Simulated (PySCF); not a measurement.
# Rb (Im-3m) in PySCF: a series of runs

Aim: see how the results for Rb move with the level of theory and the settings. Levels: LDA, PBE. Tasks: atomic charges.

Program: PySCF 2.14.0. These are calculated values, not measurements. Logs are shortened: lines on timing, memory, paths and dates and some standing lists are left out, and cuts for length are marked.

### 1 The crystal as given

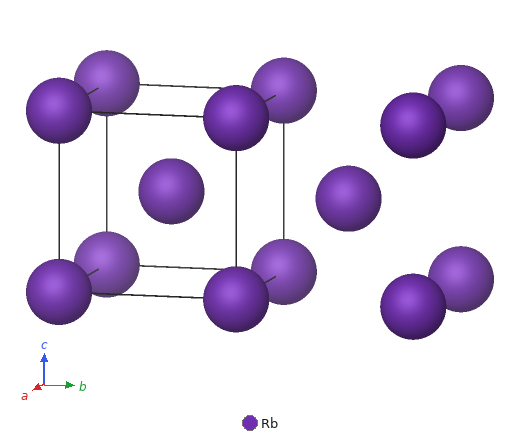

The structure, seen slightly off an axis (rubidium purple).

### 2 Atomic charges, LDA

The input, run.py:

```python
import json
import numpy as np
from pyscf.pbc import gto, scf, dft, df

cell = gto.Cell()
cell.basis = 'DZVP-MOLOPT-HYB-GTH-q9'
cell.pseudo = 'GTH-HYB-q9'
cell.fromfile('Rb.xyz')
cell.ke_cutoff = 204  # hartree
cell.exp_to_discard = 0.02
cell.precision = 1e-08
cell.max_memory = 5040  # MB
cell.verbose = 4
cell.build()

res = {}
kpts = cell.make_kpts([2, 2, 2])
mf = dft.KRKS(cell, kpts, xc='LDA_X,LDA_C_PW')
mf = mf.density_fit()
mf.with_df._cderi_to_save = 'cderi.h5'
mf.with_df.build(j_only=False)
mf = mf.smearing(sigma=0.00183747, method='fermi')  # hartree
mf.conv_tol = 1e-07
mf.max_cycle = 60

mf.kernel()
res.update(converged=bool(mf.converged), e_tot=mf.e_tot, nelec=cell.nelectron, nao=cell.nao, mesh=list(map(int, cell.mesh)), a=cell.lattice_vectors().tolist(), coords=cell.atom_coords().tolist(),
           mo_energy=[np.real(x).tolist() for x in mf.mo_energy], mo_occ=[np.real(x).tolist() for x in mf.mo_occ])
res.update(e_free=mf.e_free, e_zero=mf.e_zero)
res.update(kpts=cell.get_scaled_kpts(kpts).tolist())
res['parts'] = {k: float(np.real(v)) for k, v in mf.scf_summary.items() if np.isscalar(v)}
json.dump(res, open('results.json', 'w'))
if not mf.converged:
    raise SystemExit('SCF not converged')

print('levels (eV)')
for i, kp in enumerate(res['kpts'][:40]):
    print('k %7.4f %7.4f %7.4f  ' % tuple(kp), ' '.join('%.3f' % (x * 27.211386) for x in res['mo_energy'][i][:10]))

# Mulliken populations
dm, s = np.asarray(mf.make_rdm1()), np.asarray(mf.get_ovlp())
sites = cell.aoslice_by_atom()[:, 2:]
tot = np.einsum('kij,kji->i', dm, s).real / len(kpts)
res['mulliken'] = [cell.atom_charge(i) - tot[a0:a1].sum() for i, (a0, a1) in enumerate(sites)]
print('Mulliken charges', np.round(res['mulliken'], 5))
res['meta_lowdin'] = mf.mulliken_meta()[1].tolist()
res['done'] = True
json.dump(res, open('results.json', 'w'))
```

The input, Rb.xyz:

```xyz
1
Lattice="-2.8025000000 2.8025000000 2.8025000000 2.8025000000 -2.8025000000 2.8025000000 2.8025000000 2.8025000000 -2.8025000000" Properties=species:S:1:pos:R:3 pbc="T T T"
Rb     0.0000000000      0.0000000000      0.0000000000
```

Potentials or basis: DZVP-MOLOPT-HYB/GTH-HYB (UZH) (potentials made for PBE0).

On the command line:

```sh
$ OMP_NUM_THREADS=4 python -u run.py > log
```

Standard output:

```text
pyscf/pbc/gto/cell.py:1403: UserWarning: Electron number 9 and spin 0 are not consistent in cell

  warnings.warn('Electron number %d and spin %d are not consistent '
Discarded 0 diffused primitive functions, 0 contracted functions

******** <class 'pyscf.pbc.df.df.GDF'> ********
auxbasis = None
exp_to_discard = 0.02
len(kpts) = 8
ETB for Rb: l = 0, exps = 0.0657976543454 * 2^n , n = 0..7
ETB for Rb: l = 1, exps = 0.0657976543454 * 2^n , n = 0..7
ETB for Rb: l = 2, exps = 0.0657976543454 * 2^n , n = 0..7
ETB for Rb: l = 3, exps = 0.0657976543454 * 2^n , n = 0..7
ETB for Rb: l = 4, exps = 0.0657976543454 * 2^n , n = 0..7

WARN: Even tempered Gaussians are generated as DF auxbasis for  Rb

Drop 0 primitive fitting functions
make aux basis, num shells = 40, num cGTOs = 200
auxcell.rcut 22.36620173073886

******** <class 'pyscf.pbc.df.rsdf_builder._RSGDFBuilder'> ********
mesh = [11 11 11] (1331 PWs)
ke_cutoff = 5.8648852380711185
omega = 0.2980422224832843
exclude_d_aux = True
exclude_dd_block = True
j2c_eig_always = False
has_long_range = True

******** <class 'pyscf.pbc.scf.smearing.SmearingKRKS'> ********
method = SmearingKRKS
initial guess = minao
damping factor = 0
level_shift factor = 0
DIIS = <class 'pyscf.scf.diis.CDIIS'>
diis_start_cycle = 1
diis_space = 8
diis_damp = 0
SCF conv_tol = 1e-07
SCF conv_tol_grad = None
SCF max_cycles = 60
direct_scf = True
direct_scf_tol = 1e-13

******** PBC SCF flags ********
N kpts = 8
Exchange divergence treatment (exxdiv) = ewald
    madelung (= occupied orbital energy shift) = 0.17179298900069356
    Total energy shift due to Ewald probe charge = -1/2 * Nelec*madelung = -0.773068450503
Smearing method = fermi
DF object = <pyscf.pbc.df.df.GDF object>
XC functionals = LDA_X,LDA_C_PW
small_rho_cutoff = 0
radial grids:
    Treutler-Ahlrichs [JCP 102, 346 (1995); DOI:10.1063/1.469408] (M4) radial grids

becke partition: Becke, JCP 88, 2547 (1988); DOI:10.1063/1.454033
pruning grids: <function nwchem_prune>
grids dens level: 3
symmetrized grids: False
atomic radii adjust function: <function treutler_atomic_radii_adjust>
Set gradient conv threshold to 0.000316228

******** <class 'pyscf.pbc.df.rsdf_builder._RSNucBuilder'> ********
mesh = [15 15 15] (3375 PWs)
ke_cutoff = 11.495175066619392
omega = 0.42904778418749306
exclude_d_aux = False
exclude_dd_block = True
j2c_eig_always = False
has_long_range = True
tot grids = 21014
cell vol = 594.146381  sum(weights) = 594.202383
nelec by numeric integration = 9.000117577372444
init E= -23.9651918877073
    sigma = 0.00183747  Optimized mu = 0.0761821913836  entropy = 1.03975792098
nelec by numeric integration = 9.00007722499914
    Total E(T) = -23.978787385463  Free energy = -23.9806979094501  E0 = -23.9797426474565
cycle= 1 E= -23.978787385463  delta_E= -0.0136  |g|= 0.122  |ddm|= 1.86
    sigma = 0.00183747  Optimized mu = 0.0841889263066  entropy = 1.03977898216
nelec by numeric integration = 9.000081021028919
    Total E(T) = -23.9810536596767  Free energy = -23.9829642223631  E0 = -23.9820089410199
cycle= 2 E= -23.9810536596767  delta_E= -0.00227  |g|= 0.0569  |ddm|= 1.73
    sigma = 0.00183747  Optimized mu = 0.0822769195401  entropy = 1.03976894153
nelec by numeric integration = 9.000079717657101
    Total E(T) = -23.9816514285443  Free energy = -23.9835619727813  E0 = -23.9826067006628
cycle= 3 E= -23.9816514285443  delta_E= -0.000598  |g|= 3.47e-05  |ddm|= 0.541
    sigma = 0.00183747  Optimized mu = 0.0822753690284  entropy = 1.03976887279
nelec by numeric integration = 9.00007971754867
    Total E(T) = -23.9816514289314  Free energy = -23.9835619730421  E0 = -23.9826067009868
cycle= 4 E= -23.9816514289314  delta_E= -3.87e-10  |g|= 4.79e-06  |ddm|= 0.000446
    sigma = 0.00183747  Optimized mu = 0.0822750677277  entropy = 1.03976887001
nelec by numeric integration = 9.00007971737133
    Total E(T) = -23.98165142894  Free energy = -23.9835619730456  E0 = -23.9826067009928
Extra cycle  E= -23.98165142894  delta_E= -8.6e-12  |g|= 2.2e-06  |ddm|= 6.6e-05
converged SCF energy = -23.98165142894
levels (eV)
k  0.0000  0.0000  0.0000   -26.578 -10.678 -10.678 -10.678 -0.019 6.326 6.326 6.326 7.496 7.496
k  0.0000  0.0000  0.5000   -26.573 -10.796 -10.718 -10.678 2.239 2.888 5.218 7.055 7.864 8.713
k  0.0000  0.5000  0.0000   -26.573 -10.796 -10.718 -10.678 2.239 2.888 5.218 7.055 7.864 8.713
k  0.0000  0.5000  0.5000   -26.573 -10.796 -10.718 -10.678 2.239 2.888 5.218 7.055 7.864 8.713
k  0.5000 -0.0000 -0.0000   -26.573 -10.796 -10.718 -10.678 2.239 2.888 5.218 7.055 7.864 8.713
k  0.5000 -0.0000  0.5000   -26.573 -10.796 -10.718 -10.678 2.239 2.888 5.218 7.055 7.864 8.713
k  0.5000  0.5000 -0.0000   -26.573 -10.796 -10.718 -10.678 2.239 2.888 5.218 7.055 7.864 8.713
k  0.5000  0.5000  0.5000   -26.568 -10.763 -10.763 -10.763 3.889 3.889 5.465 5.465 5.465 7.741
Mulliken charges [-0.]
 ** Mulliken pop on meta-lowdin orthogonal AOs **
 ** Mulliken pop  **
pop of  0 Rb 4s           1.99389
pop of  0 Rb 5s           0.96810
pop of  0 Rb 6s           0.00729
pop of  0 Rb 4px          1.83693
pop of  0 Rb 4py          1.85356
pop of  0 Rb 4pz          1.85356
pop of  0 Rb 5px          0.02911
pop of  0 Rb 5py          0.21343
pop of  0 Rb 5pz          0.21343
pop of  0 Rb 4dxy         0.00671
pop of  0 Rb 4dyz         0.00530
pop of  0 Rb 4dz^2        0.00671
pop of  0 Rb 4dxz         0.00530
pop of  0 Rb 4dx2-y2      0.00671
 ** Mulliken atomic charges  **
charge of    0Rb =     -0.00000
```

Run time: 80 s. Hardware: 4 threads of Intel Xeon at 2.50GHz (Skylake/Cascade Lake), shared host; peak memory 0.21 GiB.

What came out:

```
Free energy            : -652.6260 eV
Band gap on the k mesh : none (metal or under the smearing width)
```

Caveat: the k mesh is coarse (spacing up to 0.79 Å⁻¹), so the values aren't converged; the default atom-centred grid shifts energies of crystals by up to some 10 meV an atom and pressures by some 0.5 GPa; the basis of atomic orbitals isn't converged, which shifts pressures, moduli and gaps.

### 3 Atomic charges, PBE

Edit run.py of step 2 so:

```diff
@@ -17,6 +17,5 @@
 kpts = cell.make_kpts([2, 2, 2])
-mf = dft.KRKS(cell, kpts, xc='LDA_X,LDA_C_PW')
+mf = dft.KRKS(cell, kpts, xc='pbe')
 mf = mf.density_fit()
-mf.with_df._cderi_to_save = 'cderi.h5'
-mf.with_df.build(j_only=False)
+mf.with_df._cderi = 'cderi.h5'  # three-centre integrals saved by an earlier run on this cell, basis and mesh
 mf = mf.smearing(sigma=0.00183747, method='fermi')  # hartree
```

Rb.xyz is that of step 2.

Potentials or basis: DZVP-MOLOPT-HYB/GTH-HYB (UZH) (potentials made for PBE0).

On the command line:

```sh
$ OMP_NUM_THREADS=4 python -u run.py > log
```

Standard output:

```text
pyscf/pbc/gto/cell.py:1403: UserWarning: Electron number 9 and spin 0 are not consistent in cell

  warnings.warn('Electron number %d and spin %d are not consistent '
Discarded 0 diffused primitive functions, 0 contracted functions

******** <class 'pyscf.pbc.scf.smearing.SmearingKRKS'> ********
method = SmearingKRKS
initial guess = minao
damping factor = 0
level_shift factor = 0
DIIS = <class 'pyscf.scf.diis.CDIIS'>
diis_start_cycle = 1
diis_space = 8
diis_damp = 0
SCF conv_tol = 1e-07
SCF conv_tol_grad = None
SCF max_cycles = 60
direct_scf = True
direct_scf_tol = 1e-13

******** PBC SCF flags ********
N kpts = 8
Exchange divergence treatment (exxdiv) = ewald
    madelung (= occupied orbital energy shift) = 0.17179298900069356
    Total energy shift due to Ewald probe charge = -1/2 * Nelec*madelung = -0.773068450503
Smearing method = fermi
DF object = <pyscf.pbc.df.df.GDF object>
XC functionals = pbe
small_rho_cutoff = 0
radial grids:
    Treutler-Ahlrichs [JCP 102, 346 (1995); DOI:10.1063/1.469408] (M4) radial grids

becke partition: Becke, JCP 88, 2547 (1988); DOI:10.1063/1.454033
pruning grids: <function nwchem_prune>
grids dens level: 3
symmetrized grids: False
atomic radii adjust function: <function treutler_atomic_radii_adjust>
Set gradient conv threshold to 0.000316228

******** <class 'pyscf.pbc.df.rsdf_builder._RSNucBuilder'> ********
mesh = [15 15 15] (3375 PWs)
ke_cutoff = 11.495175066619392
omega = 0.42904778418749306
exclude_d_aux = False
exclude_dd_block = True
j2c_eig_always = False
has_long_range = True
tot grids = 21014
cell vol = 594.146381  sum(weights) = 594.202383
nelec by numeric integration = 9.000117577372444
init E= -24.0431596840991
    sigma = 0.00183747  Optimized mu = 0.0847845722076  entropy = 1.03996166032
nelec by numeric integration = 9.00007754230153
    Total E(T) = -24.0585055781713  Free energy = -24.0604164765233  E0 = -24.0594610273473
cycle= 1 E= -24.0585055781713  delta_E= -0.0153  |g|= 0.135  |ddm|=  2.1
    sigma = 0.00183747  Optimized mu = 0.0941003463775  entropy = 1.04012089415
nelec by numeric integration = 9.000081395099182
    Total E(T) = -24.0613510999561  Free energy = -24.0632622908955  E0 = -24.0623066954258
cycle= 2 E= -24.0613510999561  delta_E= -0.00285  |g|= 0.0589  |ddm|= 1.87
    sigma = 0.00183747  Optimized mu = 0.0920564662304  entropy = 1.0400268622
nelec by numeric integration = 9.000080064714425
    Total E(T) = -24.0619916226764  Free energy = -24.0639026408349  E0 = -24.0629471317557
cycle= 3 E= -24.0619916226764  delta_E= -0.000641  |g|= 7.07e-05  |ddm|= 0.555
    sigma = 0.00183747  Optimized mu = 0.0920751105518  entropy = 1.04002596075
nelec by numeric integration = 9.000080064398833
    Total E(T) = -24.0619916255357  Free energy = -24.0639026420378  E0 = -24.0629471337867
cycle= 4 E= -24.0619916255357  delta_E= -2.86e-09  |g|= 5.03e-06  |ddm|= 0.000871
    sigma = 0.00183747  Optimized mu = 0.0920747277372  entropy = 1.04002593253
nelec by numeric integration = 9.00008006420793
    Total E(T) = -24.0619916255913  Free energy = -24.0639026420416  E0 = -24.0629471338165
Extra cycle  E= -24.0619916255913  delta_E= -5.57e-11  |g|= 2.12e-06  |ddm|= 6.57e-05
converged SCF energy = -24.0619916255913
levels (eV)
k  0.0000  0.0000  0.0000   -26.702 -10.689 -10.689 -10.689 0.222 6.592 6.592 6.592 7.742 7.742
k  0.0000  0.0000  0.5000   -26.698 -10.798 -10.725 -10.689 2.505 3.055 5.482 7.326 8.109 9.016
k  0.0000  0.5000  0.0000   -26.698 -10.798 -10.725 -10.689 2.505 3.055 5.482 7.326 8.109 9.016
k  0.0000  0.5000  0.5000   -26.698 -10.798 -10.725 -10.689 2.505 3.055 5.482 7.326 8.109 9.016
k  0.5000 -0.0000 -0.0000   -26.698 -10.798 -10.725 -10.689 2.505 3.055 5.482 7.326 8.109 9.016
k  0.5000 -0.0000  0.5000   -26.698 -10.798 -10.725 -10.689 2.505 3.055 5.482 7.326 8.109 9.016
k  0.5000  0.5000 -0.0000   -26.698 -10.798 -10.725 -10.689 2.505 3.055 5.482 7.326 8.109 9.016
k  0.5000  0.5000  0.5000   -26.694 -10.767 -10.767 -10.767 4.128 4.128 5.697 5.697 5.697 8.153
Mulliken charges [-0.]
 ** Mulliken pop on meta-lowdin orthogonal AOs **
 ** Mulliken pop  **
pop of  0 Rb 4s           1.99337
pop of  0 Rb 5s           0.96782
pop of  0 Rb 6s           0.00690
pop of  0 Rb 4px          1.84337
pop of  0 Rb 4py          1.85972
pop of  0 Rb 4pz          1.85972
pop of  0 Rb 5px          0.02600
pop of  0 Rb 5py          0.20560
pop of  0 Rb 5pz          0.20560
pop of  0 Rb 4dxy         0.00681
pop of  0 Rb 4dyz         0.00572
pop of  0 Rb 4dz^2        0.00681
pop of  0 Rb 4dxz         0.00572
pop of  0 Rb 4dx2-y2      0.00681
 ** Mulliken atomic charges  **
charge of    0Rb =     -0.00000
```

It took 21 s on 4 threads of Intel Xeon at 2.50GHz (Skylake/Cascade Lake), shared host; peak memory 0.28 GiB.

Results:

* Free energy: -654.8121 eV
* Band gap on the k mesh: none (metal or under the smearing width)

Caveat: the k mesh is coarse (spacing up to 0.79 Å⁻¹), so the values aren't converged; the default atom-centred grid shifts energies of crystals by up to some 10 meV an atom and pressures by some 0.5 GPa; the basis of atomic orbitals isn't converged, which shifts pressures, moduli and gaps.
